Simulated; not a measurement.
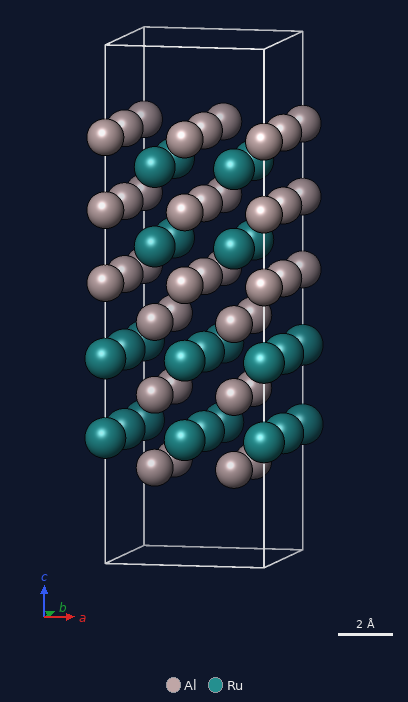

**Figure 1.** The structure as given in the input (spheres-only view of the 2 × 2 repeat of the cell, with the vacuum cut short, seen slightly off an axis). An atom can appear more than once, as a periodic image.

# Geometry relaxation, with input and output: Al$_{3}$Ru$_{2}$ (part 1 of 2)

System: Al$_{3}$Ru$_{2}$ (slab, 10 atoms in the cell).
Method: DFT PBEsol, scalar-relativistic, plane waves, PAW, no spin polarisation.

The structure derives from a Materials Project entry. It belongs to a series of runs on one base structure; here: (0 0 1) slab, atoms relaxed.

### The program's output
```
Engine: dft, x86_64-unknown-linux-gnu
Pseudopotentials: kind: paw
Pseudopotential: Al, paw, valence charge 3, recommended cutoff 420 eV (normal), Al.paw
Pseudopotential: Ru, paw, valence charge 16, recommended cutoff 420 eV (normal), Ru.paw
Functional definition: PBEsol
  exchange = pbesol_x
  correlation = pbesol_c
Crystal: 10 atoms, lattice volume = 261.152 Å³
Basis set: ecut = 420 eV, 5109 PW (Γ), exchange–correlation on 48×48×384 points (8 copies of the dense FFT grid, shifted against one another)
Bands: 51, of which v1, the nominal top of the filled ones, is band 41 counted from 1 (40 counted from 0)
Symmetry: 8 space group operations
k-points: 21 of 121
Non-local potential: Al, projectors of the file, l = 0: 2, l = 1: 2, l = 2: 1
Non-local potential: Ru, projectors of the file, l = 0: 3, l = 1: 2, l = 2: 2, l = 3: 1
PAW form: soft (Blöchl's): semilocal exchange-correlation on the pseudo side does not see the compensation charge
PAW frozen core: Al, regenerated for the run's functional, and the local potential with it (the file was generated under x = pbe(κ = 0.804, μ = 0.2195149727645171), c = pbe(β = 0.06672455060314922))
PAW frozen core: Ru, regenerated for the run's functional, and the local potential with it (the file was generated under x = pbe(κ = 0.804, μ = 0.2195149727645171), c = pbe(β = 0.06672455060314922))
PAW one-centre angular grid: Al, 110 points (default); XC on 64 Gauss nodes
PAW one-centre angular grid: Ru, 590 points (default); XC on 64 Gauss nodes
Initial density: superposition of atomic densities (neutral atoms: chi_scale 0, normalization atom), corrected by the library's trained network
Initial wavefunctions: pseudopotential atomic-orbital guess
Functional: x = pbesol(κ = 0.804, μ = 0.12345679012345678), c = pbesol(β = 0.046)
SCF iter   1: F=—  HF=-26418.328535 eV  |F-HF|=—  |Δ(HF+E_count)|=         —  Δρ=3.25e-3  dr2=1.29e-1  ethr=1.77e-3  p=0.000 e·Å  D=1.62e-13 V/Å  ΔV_dip=-0.00 eV  dr2_dipole=6.48e-7  V_vac-E_F(+/−)=3.63/3.63 eV  ⟨swp⟩=9.7  Hψ=5410  notcnv=0  defer=10
efield: sawtooth ramp at fractional position 0.9800 (placed from the atoms, in the widest stretch of the axis that holds none; the zero of the levels goes with the place), width 0.0400; the density the first Hamiltonian is built on has a dipole p = 0.000 e·Å; the dipole correction subtracts the counter field D = 1.62e-13 V/Å, which shifts the + side's vacuum level by -0.00 eV against the − side's; the planar-averaged density in the ramp window peaks in size at 7.2e-5 e/Å³
preconditioner: auto → LDOS  [insulator: Δε(μ)=0.166 eV  Ē_g=5.750 eV  σ=0.100 eV  W_gap=0.57  n_scr=54 (ndim 8)  ℏωp=16.2 eV  f_vac=0.415  D(μ)=3.02/eV (n_scr^D=12)  ε∞_Penn≈9.0  β→1.0]
SCF iter   2: F=—  HF=-26418.331129 eV  |F-HF|=—  |Δ(HF+E_count)|=   2.59e-3  Δρ=3.63e-3  dr2=9.08e-2  ethr=1.58e-4  p=-0.000 e·Å  D=-2.18e-5 V/Å  ΔV_dip=0.00 eV  dr2_dipole=1.07e-6  V_vac-E_F(+/−)=3.24/3.24 eV  ⟨swp⟩=2.1  Hψ=1825  notcnv=0  defer=61
SCF iter   3: F=—  HF=-26418.318792 eV  |F-HF|=—  |Δ(HF+E_count)|=   1.23e-2  Δρ=9.96e-4  dr2=7.80e-3  ethr=1.11e-4  p=-0.000 e·Å  D=-4.21e-6 V/Å  ΔV_dip=0.00 eV  dr2_dipole=1.57e-7  V_vac-E_F(+/−)=3.28/3.28 eV  ⟨swp⟩=2.0  Hψ=1624  notcnv=0  defer=61
SCF iter   4: F=—  HF=-26418.318031 eV  |F-HF|=—  |Δ(HF+E_count)|=   7.61e-4  Δρ=1.31e-4  dr2=1.89e-4  ethr=9.52e-6  p=-0.000 e·Å  D=-4.26e-6 V/Å  ΔV_dip=0.00 eV  dr2_dipole=5.55e-8  V_vac-E_F(+/−)=3.24/3.24 eV  ⟨swp⟩=2.3  Hψ=1614  notcnv=0  defer=49
SCF iter   5: F=—  HF=-26418.318060 eV  |F-HF|=—  |Δ(HF+E_count)|=   2.84e-5  Δρ=5.53e-5  dr2=1.47e-5  ethr=2.30e-7  p=-0.000 e·Å  D=-2.16e-6 V/Å  ΔV_dip=0.00 eV  dr2_dipole=1.00e-8  V_vac-E_F(+/−)=3.23/3.23 eV  ⟨swp⟩=2.9  Hψ=2004  notcnv=0  defer=44
iter 6 did not close the SCF: its close was put off until two iterations running show no level that it waits for move by more than its bar (scf_convergence_deferred on its scf_iter line)
SCF iter   6: F=-26418.318059 eV  HF=-26418.318059 eV  |F-HF|=2.43e-7  |Δ(HF+E_count)|=   3.47e-7  Δρ=1.64e-5  dr2=7.45e-7  ethr=1.22e-8  p=-0.000 e·Å  D=-1.18e-6 V/Å  ΔV_dip=0.00 eV  dr2_dipole=2.74e-9  V_vac-E_F(+/−)=3.23/3.23 eV  ⟨swp⟩=24.2  Hψ=11395  notcnv=0
iter 7 did not close the SCF: its close was put off until two iterations running show no level that it waits for move by more than its bar (scf_convergence_deferred on its scf_iter line)
SCF iter   7: F=-26418.318060 eV  HF=-26418.318060 eV  |F-HF|=2.54e-8  |Δ(HF+E_count)|=   5.79e-7  Δρ=5.54e-6  dr2=1.11e-7  ethr=9.09e-10  p=-0.000 e·Å  D=-4.64e-7 V/Å  ΔV_dip=0.00 eV  dr2_dipole=4.31e-10  V_vac-E_F(+/−)=3.22/3.22 eV  ⟨swp⟩=12.7  Hψ=9075  notcnv=0
SCF iter   8: F=-26418.318060 eV  HF=-26418.318060 eV  |F-HF|=7.59e-9  |Δ(HF+E_count)|=   8.03e-8  Δρ=1.19e-6  dr2=7.63e-9  ethr=1.35e-10  p=-0.000 e·Å  D=-1.90e-7 V/Å  ΔV_dip=0.00 eV  dr2_dipole=6.05e-11  V_vac-E_F(+/−)=3.22/3.22 eV  ⟨swp⟩=11.7  Hψ=8116  notcnv=0
SCF 1 converged in 8 iterations: F = -26418.318060 eV  dr2 = 7.63e-9
  greatest PAW one-centre occupation: 0.999 electrons in one spin orbital (limit 2), on the Ru atom at site 1 (counted from 0), in its partial waves of l = 0
relax step   1: F+E_penalty+E_count = -26418.31805988 eV  Δ(F+E_penalty+E_count) = +0.000e0 eV  max|allowed force component| = 6.032e-1 eV/Å  Δτ_max = 0.0000 Å  (8 SCF iters, dr2 threshold 1.00e-5 eV, accepted)
Initial density: handed on by an earlier stage of this run
Initial wavefunctions: those handed on with the density
iter 1 solved again at ethr=2.57e-5 eV; its pass at ethr=3.10e-3 eV (dr2=2.11e-2 eV) is discarded
SCF iter   1: F=—  HF=-26418.369611 eV  |F-HF|=—  |Δ(HF+E_count)|=         —  Δρ=1.73e-3  dr2=2.17e-2  ethr=2.57e-5  p=-0.000 e·Å  D=-1.90e-7 V/Å  ΔV_dip=0.00 eV  dr2_dipole=1.28e-10  V_vac-E_F(+/−)=3.23/3.23 eV  ⟨swp⟩=2.0  Hψ=3861  notcnv=0  defer=52
efield: sawtooth ramp at fractional position 0.9800 (handed on by an earlier solve), width 0.0400; the density the first Hamiltonian is built on has a dipole p = -0.000 e·Å; the dipole correction subtracts the counter field D = -1.90e-7 V/Å, which shifts the + side's vacuum level by +0.00 eV against the − side's; the planar-averaged density in the ramp window peaks in size at 1.6e-6 e/Å³
preconditioner: auto → LDOS  [metal: Δε(μ)=0.073 eV  Ē_g=5.829 eV  σ=0.100 eV  W_gap=0.38  n_scr=54 (ndim 8)  ℏωp=16.2 eV  f_vac=0.421  D(μ)=2.56/eV (n_scr^D=10)  β→1.0]
SCF iter   2: F=—  HF=-26418.369233 eV  |F-HF|=—  |Δ(HF+E_count)|=   3.78e-4  Δρ=1.28e-3  dr2=1.37e-2  ethr=2.57e-5  p=0.000 e·Å  D=1.24e-7 V/Å  ΔV_dip=-0.00 eV  dr2_dipole=3.79e-11  V_vac-E_F(+/−)=3.23/3.23 eV  ⟨swp⟩=2.0  Hψ=1545  notcnv=0  defer=52
SCF iter   3: F=—  HF=-26418.366972 eV  |F-HF|=—  |Δ(HF+E_count)|=   2.26e-3  Δρ=3.58e-4  dr2=1.09e-3  ethr=1.68e-5  p=0.000 e·Å  D=4.82e-8 V/Å  ΔV_dip=-0.00 eV  dr2_dipole=1.28e-11  V_vac-E_F(+/−)=3.25/3.25 eV  ⟨swp⟩=2.0  Hψ=1565  notcnv=0  defer=56
SCF iter   4: F=—  HF=-26418.366814 eV  |F-HF|=—  |Δ(HF+E_count)|=   1.58e-4  Δρ=6.23e-5  dr2=4.94e-5  ethr=1.33e-6  p=0.000 e·Å  D=4.80e-8 V/Å  ΔV_dip=-0.00 eV  dr2_dipole=1.23e-12  V_vac-E_F(+/−)=3.26/3.26 eV  ⟨swp⟩=2.4  Hψ=1688  notcnv=0  defer=56
SCF iter   5: F=-26418.366809 eV  HF=-26418.366816 eV  |F-HF|=6.73e-6  |Δ(HF+E_count)|=   1.77e-6  Δρ=3.31e-5  dr2=9.06e-6  ethr=2.77e-8  p=0.000 e·Å  D=3.72e-8 V/Å  ΔV_dip=-0.00 eV  dr2_dipole=5.78e-13  V_vac-E_F(+/−)=3.26/3.26 eV  ⟨swp⟩=24.3  Hψ=12481  notcnv=0
SCF 2 converged in 5 iterations: F = -26418.366809 eV  dr2 = 9.06e-6
relax step   2: F+E_penalty+E_count = -26418.36680899 eV  Δ(F+E_penalty+E_count) = -4.875e-2 eV  max|allowed force component| = 1.369e-1 eV/Å  Δτ_max = 0.0634 Å  (5 SCF iters, dr2 threshold 2.27e-5 eV, accepted)
SCF iter   1: F=—  HF=-26418.369899 eV  |F-HF|=—  |Δ(HF+E_count)|=         —  Δρ=1.10e-3  dr2=9.99e-3  ethr=1.65e-5  p=0.000 e·Å  D=3.72e-8 V/Å  ΔV_dip=-0.00 eV  dr2_dipole=4.81e-12  V_vac-E_F(+/−)=3.27/3.27 eV  ⟨swp⟩=2.5  Hψ=2133  notcnv=0  defer=62
efield: sawtooth ramp at fractional position 0.9800 (handed on by an earlier solve), width 0.0400; the density the first Hamiltonian is built on has a dipole p = 0.000 e·Å; the dipole correction subtracts the counter field D = 3.72e-8 V/Å, which shifts the + side's vacuum level by -0.00 eV against the − side's; the planar-averaged density in the ramp window peaks in size at 1.7e-6 e/Å³
preconditioner: auto → LDOS  [metal: Δε(μ)=0.094 eV  Ē_g=5.824 eV  σ=0.100 eV  W_gap=0.47  n_scr=54 (ndim 8)  ℏωp=16.2 eV  f_vac=0.420  D(μ)=2.38/eV (n_scr^D=10)  β→1.0]
SCF iter   2: F=—  HF=-26418.369626 eV  |F-HF|=—  |Δ(HF+E_count)|=   2.73e-4  Δρ=6.86e-4  dr2=7.40e-3  ethr=1.22e-5  p=0.000 e·Å  D=1.45e-7 V/Å  ΔV_dip=-0.00 eV  dr2_dipole=1.86e-11  V_vac-E_F(+/−)=3.30/3.30 eV  ⟨swp⟩=2.0  Hψ=1730  notcnv=0  defer=63
SCF iter   3: F=—  HF=-26418.368750 eV  |F-HF|=—  |Δ(HF+E_count)|=   8.76e-4  Δρ=2.80e-4  dr2=6.75e-4  ethr=9.02e-6  p=0.000 e·Å  D=1.61e-7 V/Å  ΔV_dip=-0.00 eV  dr2_dipole=1.28e-12  V_vac-E_F(+/−)=3.29/3.29 eV  ⟨swp⟩=2.0  Hψ=1512  notcnv=0  defer=63
SCF iter   4: F=—  HF=-26418.368885 eV  |F-HF|=—  |Δ(HF+E_count)|=   1.35e-4  Δρ=5.67e-5  dr2=1.09e-5  ethr=8.24e-7  p=0.000 e·Å  D=1.15e-7 V/Å  ΔV_dip=-0.00 eV  dr2_dipole=2.41e-12  V_vac-E_F(+/−)=3.28/3.28 eV  ⟨swp⟩=2.9  Hψ=1799  notcnv=0  defer=62
SCF iter   5: F=—  HF=-26418.368886 eV  |F-HF|=—  |Δ(HF+E_count)|=   9.37e-7  Δρ=2.18e-5  dr2=2.92e-6  ethr=1.43e-9  p=0.000 e·Å  D=9.86e-9 V/Å  ΔV_dip=-0.00 eV  dr2_dipole=1.22e-12  V_vac-E_F(+/−)=3.28/3.28 eV  ⟨swp⟩=21.6  Hψ=11282  notcnv=0
SCF iter   6: F=-26418.368886 eV  HF=-26418.368886 eV  |F-HF|=2.35e-8  |Δ(HF+E_count)|=   2.73e-7  Δρ=5.08e-6  dr2=8.97e-8  ethr=1.43e-9  p=0.000 e·Å  D=2.58e-8 V/Å  ΔV_dip=-0.00 eV  dr2_dipole=3.63e-14  V_vac-E_F(+/−)=3.28/3.28 eV  ⟨swp⟩=13.7  Hψ=8881  notcnv=0
SCF 3 converged in 6 iterations: F = -26418.368886 eV  dr2 = 8.97e-8
relax step   3: F+E_penalty+E_count = -26418.36888602 eV  Δ(F+E_penalty+E_count) = -2.077e-3 eV  max|allowed force component| = 4.232e-2 eV/Å  Δτ_max = 0.0111 Å  (6 SCF iters, dr2 threshold 1.17e-6 eV, accepted)
SCF iter   1: F=—  HF=-26418.369206 eV  |F-HF|=—  |Δ(HF+E_count)|=         —  Δρ=5.60e-4  dr2=1.84e-3  ethr=3.23e-5  p=0.000 e·Å  D=2.58e-8 V/Å  ΔV_dip=-0.00 eV  dr2_dipole=6.80e-14  V_vac-E_F(+/−)=3.28/3.28 eV  ⟨swp⟩=2.0  Hψ=1862  notcnv=0  defer=35
efield: sawtooth ramp at fractional position 0.9800 (handed on by an earlier solve), width 0.0400; the density the first Hamiltonian is built on has a dipole p = 0.000 e·Å; the dipole correction subtracts the counter field D = 2.58e-8 V/Å, which shifts the + side's vacuum level by -0.00 eV against the − side's; the planar-averaged density in the ramp window peaks in size at 1.5e-6 e/Å³
preconditioner: auto → LDOS  [metal: Δε(μ)=0.098 eV  Ē_g=5.836 eV  σ=0.100 eV  W_gap=0.48  n_scr=54 (ndim 8)  ℏωp=16.2 eV  f_vac=0.421  D(μ)=2.32/eV (n_scr^D=10)  β→1.0]
SCF iter   2: F=—  HF=-26418.369073 eV  |F-HF|=—  |Δ(HF+E_count)|=   1.33e-4  Δρ=2.44e-4  dr2=1.09e-3  ethr=2.24e-6  p=-0.000 e·Å  D=-6.77e-8 V/Å  ΔV_dip=0.00 eV  dr2_dipole=5.87e-14  V_vac-E_F(+/−)=3.27/3.27 eV  ⟨swp⟩=2.2  Hψ=1836  notcnv=0  defer=39
SCF iter   3: F=—  HF=-26418.368955 eV  |F-HF|=—  |Δ(HF+E_count)|=   1.18e-4  Δρ=1.05e-4  dr2=1.08e-4  ethr=1.33e-6  p=-0.000 e·Å  D=-6.55e-8 V/Å  ΔV_dip=0.00 eV  dr2_dipole=3.94e-13  V_vac-E_F(+/−)=3.28/3.28 eV  ⟨swp⟩=2.0  Hψ=1508  notcnv=0  defer=39
SCF iter   4: F=—  HF=-26418.368941 eV  |F-HF|=—  |Δ(HF+E_count)|=   1.35e-5  Δρ=2.13e-5  dr2=1.56e-6  ethr=1.32e-7  p=-0.000 e·Å  D=-5.47e-8 V/Å  ΔV_dip=0.00 eV  dr2_dipole=1.30e-16  V_vac-E_F(+/−)=3.28/3.28 eV  ⟨swp⟩=2.7  Hψ=1858  notcnv=0  defer=39
SCF iter   5: F=—  HF=-26418.369186 eV  |F-HF|=—  |Δ(HF+E_count)|=   2.45e-4  Δρ=1.14e-5  dr2=6.42e-7  ethr=1.91e-9  p=-0.000 e·Å  D=-8.34e-9 V/Å  ΔV_dip=0.00 eV  dr2_dipole=3.52e-13  V_vac-E_F(+/−)=3.28/3.28 eV  ⟨swp⟩=2.6  Hψ=1965  notcnv=0  defer=39
SCF iter   6: F=-26418.369186 eV  HF=-26418.369186 eV  |F-HF|=7.81e-9  |Δ(HF+E_count)|=   5.03e-8  Δρ=2.43e-6  dr2=1.76e-8  ethr=1.22e-10  p=-0.000 e·Å  D=-2.48e-8 V/Å  ΔV_dip=0.00 eV  dr2_dipole=4.27e-13  V_vac-E_F(+/−)=3.28/3.28 eV  ⟨swp⟩=17.3  Hψ=9635  notcnv=0
SCF 4 converged in 6 iterations: F = -26418.369186 eV  dr2 = 1.76e-8
relax step   4: F+E_penalty+E_count = -26418.36918563 eV  Δ(F+E_penalty+E_count) = -2.996e-4 eV  max|allowed force component| = 4.716e-3 eV/Å  Δτ_max = 0.0066 Å  (6 SCF iters, accepted)
```

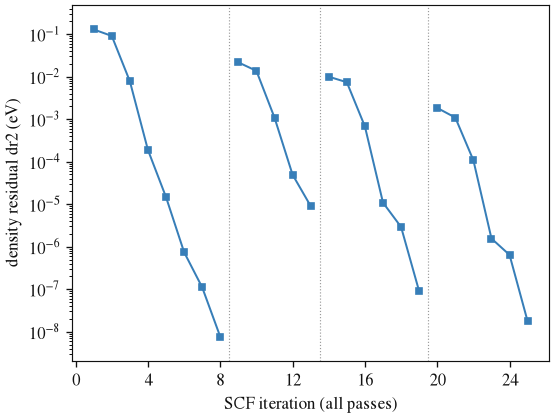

**Figure 2.** Convergence of the self-consistent field: density residual dr2 against the SCF iteration. The dotted lines part the SCF passes of the relaxation: geometry steps, rejected trials and re-solves on a re-selected basis. The passes take 8, 5, 6 and 6 iterations.

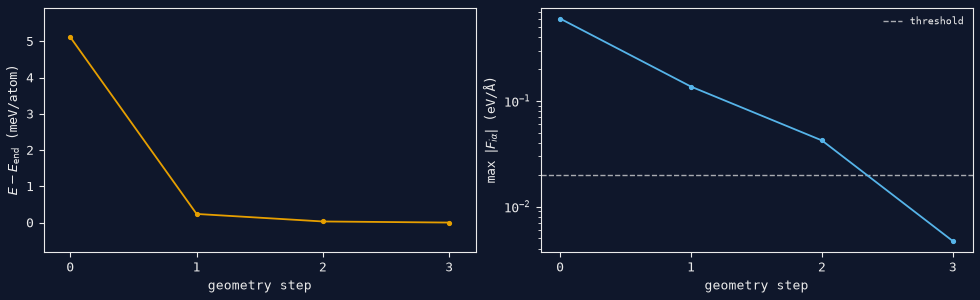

**Figure 3.** Progress of the relaxation, step by step (the first geometry is step 0 here and step 1 in the log).

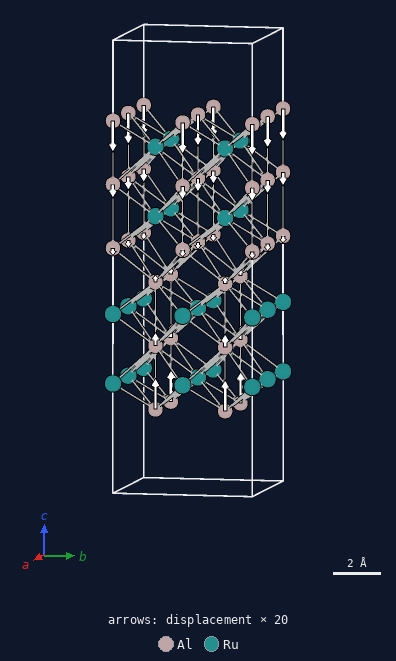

**Figure 4.** The starting structure with the displacements as white arrows, magnified 20 times (ball-and-stick view of the 2 × 2 repeat of the cell, with the vacuum cut short, seen slightly off an axis). The largest moves, 0.070 Å, are those of Al1 and Al10. By element the largest moves are Al 0.070 Å, Ru 0.009 Å. The lattice vectors keep their values. Distances before and after: Al1–Al3 2.761 → 2.723 Å, Al1–Ru2 2.510 → 2.472 Å, Al8–Ru9 2.644 → 2.667 Å, Al5–Al6 2.701 → 2.681 Å. Among the angles that change: Ru2–Al1–Ru2 120.0° → 123.1°. After 3 geometry steps the energy has fallen by 5.1 meV per atom. The largest force component goes from 0.6 to 0.0047 eV/Å. (Atoms are counted from 1 in the order of the input.)

Cost: the PBEsol relaxation behind this (10 atoms in its input) took 69 s (wall time) on one thread of Intel Xeon 6975P-C (Granite Rapids), with a peak memory of 0.6 GiB. Command: `dft run input.yaml --threads 1 --pin off --max-ram 2560MiB --backend cpu --events-out ev --progress --plain --runs-dir out`. The host was shared, and the program was a development build.
